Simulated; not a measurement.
## Run report: C₈H, single-point calculation (part 2 of 3)

The same run, continued: C₈H (slab, 9 atoms in the cell); DFT, PBEsol, plane waves, PAW, no spin polarisation; cutoff 420 eV, 12×4×1 k-mesh, Gaussian smearing of 0.1 eV. The structure derives from a Materials Project entry. Some settings of this run were made unusual or wrong on purpose.

Geometry of the input (Å; fractional positions):
```
2.4588  0.0000  0.0000
0.0000  8.5229  0.0000
0.0000  0.0000  26.0980
C  0.0000  0.0000  0.3257
C  0.5000  0.0000  0.3529
C  0.5000  0.0000  0.4073
C  0.0000  0.0000  0.4345
C  0.0000  0.0000  0.4892
C  0.5000  0.0000  0.5162
C  0.5000  0.0000  0.5713
C  0.0000  0.0000  0.5995
H  0.5000  0.0000  0.6358
```

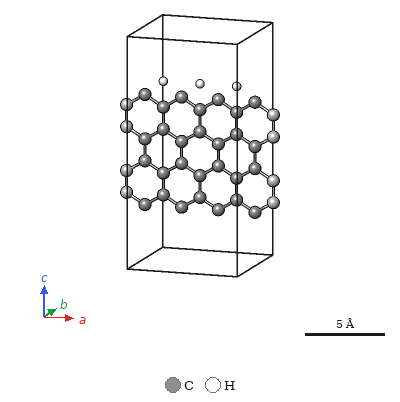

The structure as given in the input (ball-and-stick view of the 3 repeat of the cell, with the vacuum cut short, seen slightly off an axis; neighbours outside the cell are drawn fainter).

## Log, continued
```
SCF iter   1: F=—  HF=-1982.571346 eV  |F-HF|=—  |Δ(HF+E_count)|=         —  Δρ=1.19e-2  dr2=2.23e0  ethr=1.77e-3  p=0.170 e·Å  D=5.61e-2 V/Å  ΔV_dip=-1.46 eV  dr2_dipole=5.88e-1  V_vac-E_F(+/−)=5.12/6.58 eV  ⟨swp⟩=10.8  Hψ=3746  notcnv=0  defer=9
efield: sawtooth ramp at fractional position 0.9608 (placed from the atoms, in the widest stretch of the axis that holds none; the zero of the levels goes with the place), width 0.0400; the density the first Hamiltonian is built on has a dipole p = 0.170 e·Å; the dipole correction subtracts the counter field D = 5.61e-2 V/Å, which shifts the + side's vacuum level by -1.46 eV against the − side's; the planar-averaged density in the ramp window peaks in size at 1.5e-5 e/Å³
preconditioner: auto → LDOS  [metal: Δε(μ)=0.068 eV  Ē_g=13.235 eV  σ=0.100 eV  W_gap=0.37  n_scr=54 (ndim 8)  ℏωp=9.1 eV  f_vac=0.781  D(μ)=4.74/eV (n_scr^D=28)  β→1.0]
SCF iter   2: F=—  HF=-1982.455830 eV  |F-HF|=—  |Δ(HF+E_count)|=   1.16e-1  Δρ=9.68e-3  dr2=3.66e0  ethr=1.77e-3  p=0.308 e·Å  D=1.02e-1 V/Å  ΔV_dip=-2.66 eV  dr2_dipole=1.23e0  V_vac-E_F(+/−)=3.79/6.44 eV  ⟨swp⟩=3.8  Hψ=1155  notcnv=0  defer=78
SCF iter   3: F=—  HF=-1982.388143 eV  |F-HF|=—  |Δ(HF+E_count)|=   6.77e-2  Δρ=7.62e-3  dr2=1.45e0  ethr=1.77e-3  p=0.195 e·Å  D=6.47e-2 V/Å  ΔV_dip=-1.69 eV  dr2_dipole=3.76e-1  V_vac-E_F(+/−)=4.59/6.28 eV  ⟨swp⟩=2.8  Hψ=1013  notcnv=0  defer=72
SCF iter   4: F=—  HF=-1982.497329 eV  |F-HF|=—  |Δ(HF+E_count)|=   1.09e-1  Δρ=8.07e-3  dr2=1.77e0  ethr=1.77e-3  p=0.091 e·Å  D=2.99e-2 V/Å  ΔV_dip=-0.78 eV  dr2_dipole=5.71e-1  V_vac-E_F(+/−)=5.40/6.18 eV  ⟨swp⟩=2.5  Hψ=1063  notcnv=0  defer=79
SCF iter   5: F=—  HF=-1982.421001 eV  |F-HF|=—  |Δ(HF+E_count)|=   7.63e-2  Δρ=7.09e-3  dr2=1.53e0  ethr=1.77e-3  p=0.129 e·Å  D=4.27e-2 V/Å  ΔV_dip=-1.11 eV  dr2_dipole=4.86e-1  V_vac-E_F(+/−)=5.05/6.16 eV  ⟨swp⟩=2.0  Hψ=658  notcnv=0  defer=78
SCF iter   6: F=—  HF=-1982.411095 eV  |F-HF|=—  |Δ(HF+E_count)|=   9.91e-3  Δρ=6.84e-3  dr2=1.50e0  ethr=1.77e-3  p=0.123 e·Å  D=4.08e-2 V/Å  ΔV_dip=-1.07 eV  dr2_dipole=4.82e-1  V_vac-E_F(+/−)=5.03/6.10 eV  ⟨swp⟩=1.1  Hψ=586  notcnv=0  defer=75
SCF iter   7: F=—  HF=-1982.403642 eV  |F-HF|=—  |Δ(HF+E_count)|=   7.45e-3  Δρ=6.74e-3  dr2=1.47e0  ethr=1.77e-3  p=0.122 e·Å  D=4.04e-2 V/Å  ΔV_dip=-1.06 eV  dr2_dipole=4.76e-1  V_vac-E_F(+/−)=5.03/6.09 eV  ⟨swp⟩=1.0  Hψ=465  notcnv=0  defer=75
SCF iter   8: F=—  HF=-1982.444336 eV  |F-HF|=—  |Δ(HF+E_count)|=   4.07e-2  Δρ=6.60e-3  dr2=1.62e0  ethr=1.77e-3  p=0.100 e·Å  D=3.30e-2 V/Å  ΔV_dip=-0.86 eV  dr2_dipole=5.34e-1  V_vac-E_F(+/−)=5.15/6.01 eV  ⟨swp⟩=1.6  Hψ=508  notcnv=0  defer=75
SCF iter   9: F=—  HF=-1982.496183 eV  |F-HF|=—  |Δ(HF+E_count)|=   5.18e-2  Δρ=7.01e-3  dr2=1.81e0  ethr=1.77e-3  p=0.076 e·Å  D=2.51e-2 V/Å  ΔV_dip=-0.66 eV  dr2_dipole=6.08e-1  V_vac-E_F(+/−)=5.36/6.01 eV  ⟨swp⟩=1.6  Hψ=600  notcnv=0  defer=75
SCF iter  10: F=—  HF=-1982.490111 eV  |F-HF|=—  |Δ(HF+E_count)|=   6.07e-3  Δρ=6.76e-3  dr2=1.80e0  ethr=1.77e-3  p=0.073 e·Å  D=2.42e-2 V/Å  ΔV_dip=-0.63 eV  dr2_dipole=6.08e-1  V_vac-E_F(+/−)=5.36/5.99 eV  ⟨swp⟩=1.3  Hψ=612  notcnv=0  defer=76
SCF iter  11: F=—  HF=-1982.436949 eV  |F-HF|=—  |Δ(HF+E_count)|=   5.32e-2  Δρ=6.55e-3  dr2=1.58e0  ethr=1.77e-3  p=0.105 e·Å  D=3.46e-2 V/Å  ΔV_dip=-0.90 eV  dr2_dipole=5.23e-1  V_vac-E_F(+/−)=5.12/6.02 eV  ⟨swp⟩=1.5  Hψ=492  notcnv=0  defer=76
SCF iter  12: F=—  HF=-1982.362322 eV  |F-HF|=—  |Δ(HF+E_count)|=   7.46e-2  Δρ=6.02e-3  dr2=1.28e0  ethr=1.77e-3  p=0.152 e·Å  D=5.01e-2 V/Å  ΔV_dip=-1.31 eV  dr2_dipole=4.07e-1  V_vac-E_F(+/−)=4.73/6.04 eV  ⟨swp⟩=1.5  Hψ=684  notcnv=0  defer=76
SCF iter  13: F=—  HF=-1982.730082 eV  |F-HF|=—  |Δ(HF+E_count)|=   3.68e-1  Δρ=1.46e-2  dr2=1.01e1  ethr=1.77e-3  p=0.323 e·Å  D=1.07e-1 V/Å  ΔV_dip=-2.79 eV  dr2_dipole=3.44e0  V_vac-E_F(+/−)=3.42/6.21 eV  ⟨swp⟩=3.0  Hψ=1050  notcnv=0  defer=72  recentre
SCF iter  14: F=—  HF=-1982.347556 eV  |F-HF|=—  |Δ(HF+E_count)|=   3.83e-1  Δρ=5.30e-3  dr2=1.17e0  ethr=1.77e-3  p=0.142 e·Å  D=4.70e-2 V/Å  ΔV_dip=-1.23 eV  dr2_dipole=4.02e-1  V_vac-E_F(+/−)=4.76/5.98 eV  ⟨swp⟩=2.6  Hψ=972  notcnv=0  defer=77
SCF iter  15: F=—  HF=-1982.308164 eV  |F-HF|=—  |Δ(HF+E_count)|=   3.94e-2  Δρ=3.33e-3  dr2=2.00e-1  ethr=1.77e-3  p=0.178 e·Å  D=5.89e-2 V/Å  ΔV_dip=-1.54 eV  dr2_dipole=3.72e-2  V_vac-E_F(+/−)=4.49/6.03 eV  ⟨swp⟩=1.1  Hψ=617  notcnv=0  defer=80
SCF iter  16: F=—  HF=-1982.301929 eV  |F-HF|=—  |Δ(HF+E_count)|=   6.23e-3  Δρ=1.69e-3  dr2=1.05e-1  ethr=6.05e-4  p=0.183 e·Å  D=6.07e-2 V/Å  ΔV_dip=-1.58 eV  dr2_dipole=3.66e-2  V_vac-E_F(+/−)=4.45/6.03 eV  ⟨swp⟩=1.6  Hψ=549  notcnv=0  defer=80
SCF iter  17: F=—  HF=-1982.300479 eV  |F-HF|=—  |Δ(HF+E_count)|=   1.45e-3  Δρ=1.13e-3  dr2=8.26e-3  ethr=3.20e-4  p=0.190 e·Å  D=6.30e-2 V/Å  ΔV_dip=-1.64 eV  dr2_dipole=9.58e-6  V_vac-E_F(+/−)=4.41/6.05 eV  ⟨swp⟩=1.6  Hψ=509  notcnv=0  defer=80
SCF iter  18: F=—  HF=-1982.300080 eV  |F-HF|=—  |Δ(HF+E_count)|=   3.99e-4  Δρ=1.06e-3  dr2=1.13e-2  ethr=2.50e-5  p=0.193 e·Å  D=6.38e-2 V/Å  ΔV_dip=-1.66 eV  dr2_dipole=8.86e-4  V_vac-E_F(+/−)=4.39/6.06 eV  ⟨swp⟩=1.0  Hψ=466  notcnv=0  defer=80
SCF iter  19: F=—  HF=-1982.300020 eV  |F-HF|=—  |Δ(HF+E_count)|=   6.05e-5  Δρ=1.73e-3  dr2=7.61e-2  ethr=2.50e-5  p=0.198 e·Å  D=6.55e-2 V/Å  ΔV_dip=-1.71 eV  dr2_dipole=1.94e-2  V_vac-E_F(+/−)=4.36/6.07 eV  ⟨swp⟩=1.0  Hψ=466  notcnv=0  defer=80  recentre
SCF iter  20: F=—  HF=-1982.298755 eV  |F-HF|=—  |Δ(HF+E_count)|=   1.26e-3  Δρ=5.76e-4  dr2=6.25e-3  ethr=2.50e-5  p=0.200 e·Å  D=6.61e-2 V/Å  ΔV_dip=-1.72 eV  dr2_dipole=1.25e-3  V_vac-E_F(+/−)=4.34/6.07 eV  ⟨swp⟩=1.0  Hψ=466  notcnv=0  defer=80
SCF iter  21: F=—  HF=-1982.298469 eV  |F-HF|=—  |Δ(HF+E_count)|=   2.86e-4  Δρ=1.23e-4  dr2=3.53e-4  ethr=1.89e-5  p=0.203 e·Å  D=6.70e-2 V/Å  ΔV_dip=-1.75 eV  dr2_dipole=9.21e-5  V_vac-E_F(+/−)=4.32/6.07 eV  ⟨swp⟩=1.0  Hψ=502  notcnv=0  defer=80
SCF iter  22: F=—  HF=-1982.298483 eV  |F-HF|=—  |Δ(HF+E_count)|=   1.35e-5  Δρ=1.51e-4  dr2=8.17e-4  ethr=1.07e-6  p=0.203 e·Å  D=6.71e-2 V/Å  ΔV_dip=-1.75 eV  dr2_dipole=2.58e-4  V_vac-E_F(+/−)=4.31/6.06 eV  ⟨swp⟩=2.0  Hψ=538  notcnv=0  defer=80
SCF iter  23: F=—  HF=-1982.298474 eV  |F-HF|=—  |Δ(HF+E_count)|=   8.84e-6  Δρ=9.32e-6  dr2=2.31e-6  ethr=1.07e-6  p=0.202 e·Å  D=6.69e-2 V/Å  ΔV_dip=-1.75 eV  dr2_dipole=8.35e-7  V_vac-E_F(+/−)=4.32/6.06 eV  ⟨swp⟩=1.0  Hψ=466  notcnv=0  defer=80
SCF iter  24: F=—  HF=-1982.298446 eV  |F-HF|=—  |Δ(HF+E_count)|=   2.80e-5  Δρ=4.67e-6  dr2=3.52e-7  ethr=7.00e-9  p=0.202 e·Å  D=6.69e-2 V/Å  ΔV_dip=-1.75 eV  dr2_dipole=8.19e-8  V_vac-E_F(+/−)=4.32/6.06 eV  ⟨swp⟩=2.1  Hψ=708  notcnv=0  defer=80
SCF iter  25: F=—  HF=-1982.298446 eV  |F-HF|=—  |Δ(HF+E_count)|=   7.50e-8  Δρ=1.80e-6  dr2=5.37e-8  ethr=1.07e-9  p=0.202 e·Å  D=6.69e-2 V/Å  ΔV_dip=-1.75 eV  dr2_dipole=1.27e-8  V_vac-E_F(+/−)=4.32/6.06 eV  ⟨swp⟩=1.9  Hψ=573  notcnv=0  defer=80
SCF iter  26: F=—  HF=-1982.298446 eV  |F-HF|=—  |Δ(HF+E_count)|=   6.25e-8  Δρ=8.05e-7  dr2=3.45e-9  ethr=1.63e-10  p=0.202 e·Å  D=6.69e-2 V/Å  ΔV_dip=-1.75 eV  dr2_dipole=1.47e-11  V_vac-E_F(+/−)=4.32/6.06 eV  ⟨swp⟩=2.3  Hψ=630  notcnv=0  defer=80
SCF iter  27: F=—  HF=-1982.298446 eV  |F-HF|=—  |Δ(HF+E_count)|=   3.31e-8  Δρ=4.98e-7  dr2=3.03e-9  ethr=1.04e-11  p=0.202 e·Å  D=6.69e-2 V/Å  ΔV_dip=-1.75 eV  dr2_dipole=7.27e-10  V_vac-E_F(+/−)=4.32/6.06 eV  ⟨swp⟩=2.2  Hψ=791  notcnv=0  defer=80
SCF iter  28: F=—  HF=-1982.298446 eV  |F-HF|=—  |Δ(HF+E_count)|=   1.01e-8  Δρ=1.88e-7  dr2=2.94e-10  ethr=9.20e-12  p=0.202 e·Å  D=6.69e-2 V/Å  ΔV_dip=-1.75 eV  dr2_dipole=5.82e-13  V_vac-E_F(+/−)=4.32/6.06 eV  ⟨swp⟩=1.2  Hψ=470  notcnv=0  defer=80
SCF iter  29: F=—  HF=-1982.298446 eV  |F-HF|=—  |Δ(HF+E_count)|=   6.19e-9  Δρ=1.22e-7  dr2=2.58e-10  ethr=8.90e-13 (applied; sched 1.00e-12)  p=0.202 e·Å  D=6.69e-2 V/Å  ΔV_dip=-1.75 eV  dr2_dipole=6.55e-11  V_vac-E_F(+/−)=4.32/6.06 eV  ⟨swp⟩=2.5  Hψ=732  notcnv=0  defer=80
SCF iter  30: F=—  HF=-1982.298446 eV  |F-HF|=—  |Δ(HF+E_count)|=  3.14e-10  Δρ=5.04e-8  dr2=2.93e-11  ethr=7.83e-13 (applied; sched 1.00e-12)  p=0.202 e·Å  D=6.69e-2 V/Å  ΔV_dip=-1.75 eV  dr2_dipole=8.73e-13  V_vac-E_F(+/−)=4.32/6.06 eV  ⟨swp⟩=1.7  Hψ=614  notcnv=0  defer=80
SCF iter  31: F=—  HF=-1982.298446 eV  |F-HF|=—  |Δ(HF+E_count)|=  1.33e-10  Δρ=3.59e-8  dr2=1.27e-11  ethr=8.88e-14 (applied; sched 1.00e-12)  p=0.202 e·Å  D=6.69e-2 V/Å  ΔV_dip=-1.75 eV  dr2_dipole=1.14e-15  V_vac-E_F(+/−)=4.32/6.06 eV  ⟨swp⟩=2.1  Hψ=649  notcnv=0  defer=80
SCF iter  32: F=—  HF=-1982.298446 eV  |F-HF|=—  |Δ(HF+E_count)|=  5.25e-11  Δρ=1.90e-8  dr2=2.97e-12  ethr=3.86e-14 (applied; sched 1.00e-12)  p=0.202 e·Å  D=6.69e-2 V/Å  ΔV_dip=-1.75 eV  dr2_dipole=7.80e-15  V_vac-E_F(+/−)=4.32/6.06 eV  ⟨swp⟩=2.5  Hψ=725  notcnv=0  defer=80
SCF iter  33: F=—  HF=-1982.298446 eV  |F-HF|=—  |Δ(HF+E_count)|=  3.23e-11  Δρ=1.02e-8  dr2=1.98e-12  ethr=9.00e-15 (applied; sched 1.00e-12)  p=0.202 e·Å  D=6.69e-2 V/Å  ΔV_dip=-1.75 eV  dr2_dipole=3.87e-13  V_vac-E_F(+/−)=4.32/6.06 eV  ⟨swp⟩=2.4  Hψ=747  notcnv=0  defer=80
SCF iter  34: F=—  HF=-1982.298446 eV  |F-HF|=—  |Δ(HF+E_count)|=  1.59e-12  Δρ=4.50e-9  dr2=1.44e-13  ethr=5.99e-15 (applied; sched 1.00e-12)  p=0.202 e·Å  D=6.69e-2 V/Å  ΔV_dip=-1.75 eV  dr2_dipole=1.41e-14  V_vac-E_F(+/−)=4.32/6.06 eV  ⟨swp⟩=2.6  Hψ=691  notcnv=0  defer=80
SCF iter  35: F=—  HF=-1982.298446 eV  |F-HF|=—  |Δ(HF+E_count)|=  1.82e-12  Δρ=1.93e-9  dr2=1.61e-14  ethr=4.37e-16 (applied; sched 1.00e-12)  p=0.202 e·Å  D=6.69e-2 V/Å  ΔV_dip=-1.75 eV  dr2_dipole=4.49e-16  V_vac-E_F(+/−)=4.32/6.06 eV  ⟨swp⟩=2.0  Hψ=814  notcnv=0  defer=80
SCF iter  36: F=—  HF=-1982.298446 eV  |F-HF|=—  |Δ(HF+E_count)|=  1.14e-12  Δρ=1.14e-9  dr2=6.20e-15  ethr=4.88e-17 (applied; sched 1.00e-12)  p=0.202 e·Å  D=6.69e-2 V/Å  ΔV_dip=-1.75 eV  dr2_dipole=2.53e-16  V_vac-E_F(+/−)=4.32/6.06 eV  ⟨swp⟩=3.2  Hψ=1031  notcnv=0  defer=83
SCF iter  37: F=—  HF=-1982.298446 eV  |F-HF|=—  |Δ(HF+E_count)|=  6.82e-13  Δρ=3.67e-10  dr2=1.92e-15  ethr=1.88e-17 (applied; sched 1.00e-12)  p=0.202 e·Å  D=6.69e-2 V/Å  ΔV_dip=-1.75 eV  dr2_dipole=4.29e-16  V_vac-E_F(+/−)=4.32/6.06 eV  ⟨swp⟩=3.0  Hψ=1035  notcnv=0  defer=83
SCF iter  38: F=—  HF=-1982.298446 eV  |F-HF|=—  |Δ(HF+E_count)|=  4.77e-12  Δρ=1.85e-10  dr2=1.75e-16  ethr=5.82e-18 (applied; sched 1.00e-12)  p=0.202 e·Å  D=6.69e-2 V/Å  ΔV_dip=-1.75 eV  dr2_dipole=3.69e-20  V_vac-E_F(+/−)=4.32/6.06 eV  ⟨swp⟩=2.8  Hψ=870  notcnv=0  defer=83
SCF iter  39: F=—  HF=-1982.298446 eV  |F-HF|=—  |Δ(HF+E_count)|=  2.05e-12  Δρ=9.80e-11  dr2=8.56e-17  ethr=9.19e-19 (applied; sched 1.00e-12)  p=0.202 e·Å  D=6.69e-2 V/Å  ΔV_dip=-1.75 eV  dr2_dipole=1.24e-17  V_vac-E_F(+/−)=4.32/6.06 eV  ⟨swp⟩=3.3  Hψ=1029  notcnv=0  defer=83
SCF iter  40: F=—  HF=-1982.298446 eV  |F-HF|=—  |Δ(HF+E_count)|=  1.59e-12  Δρ=3.84e-11  dr2=1.45e-17  ethr=9.19e-19 (applied; sched 1.00e-12)  p=0.202 e·Å  D=6.69e-2 V/Å  ΔV_dip=-1.75 eV  dr2_dipole=2.29e-18  V_vac-E_F(+/−)=4.32/6.06 eV  ⟨swp⟩=2.0  Hψ=797  notcnv=0  defer=83
SCF iter  41: F=—  HF=-1982.298446 eV  |F-HF|=—  |Δ(HF+E_count)|=  2.50e-12  Δρ=1.89e-11  dr2=4.20e-18  ethr=9.19e-19 (applied; sched 1.00e-12)  p=0.202 e·Å  D=6.69e-2 V/Å  ΔV_dip=-1.75 eV  dr2_dipole=1.47e-19  V_vac-E_F(+/−)=4.32/6.06 eV  ⟨swp⟩=2.2  Hψ=713  notcnv=0  defer=83
```

Timing: the run behind this (9 atoms in its input) took 56 s of wall time on one thread of Intel Xeon Platinum 8488C (Sapphire Rapids), with a peak memory of 0.67 GiB. Command: `dft run input.yaml --threads 1 --pin off --max-ram 2560MiB --backend cpu --events-out ev --progress --plain --runs-dir out`. The host was shared, and the program was a development build.
